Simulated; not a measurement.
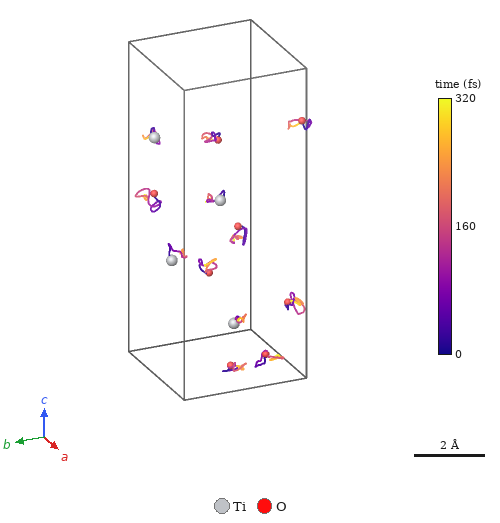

First-principles dynamics of a 12-atom cell of TiO₂, 320 fs long. It starts from the last geometry of an earlier run, with fresh velocities. Lines trace each atom's path, coloured by time; spheres stand at the starting positions. Seen from a free direction in the simulation cell.

Theory: DFT PBEsol, scalar-relativistic, plane waves, PAW. Run with plane-wave cutoff 420 eV; k-point mesh 3 × 3 × 1; Fermi-Dirac smearing 0.24 eV; volume 1.05 times that of the reference cell; Langevin thermostat (NVT); set temperature 2240 K, then to 300 K over 240 steps, then to 300 K over 80 steps; time step 1 fs; friction 0.02 per fs.

### How do the atoms move?

In the second half of the run the atoms are, in the root-mean-square, this far from where they began (common drift taken out): Ti 0.53 Å, O 0.39 Å. Against the typical shortest distance between atoms in the first frame, about 1.9 Å these are wide excursions, but the first-neighbour bonds of the start all hold: the network flexes, or its layers or units shift against each other, without breaking. Under the programmed temperature the kinetic temperature goes from 2181 K (first eighth) to 434 K (last eighth), with a peak of 2840 K. That is well off the final set point of 300 K. The potential energy in the second half lies on average 171 meV per atom below the first frame. The first frame is far from relaxed (forces up to 5.7 eV/Å), so much of the motion is the structure settling.

Cost: 19 min on 1 thread of Arm Neoverse V2, with other jobs on the host, peak memory 0.4 GiB.

PAW datasets: the set soft_1.
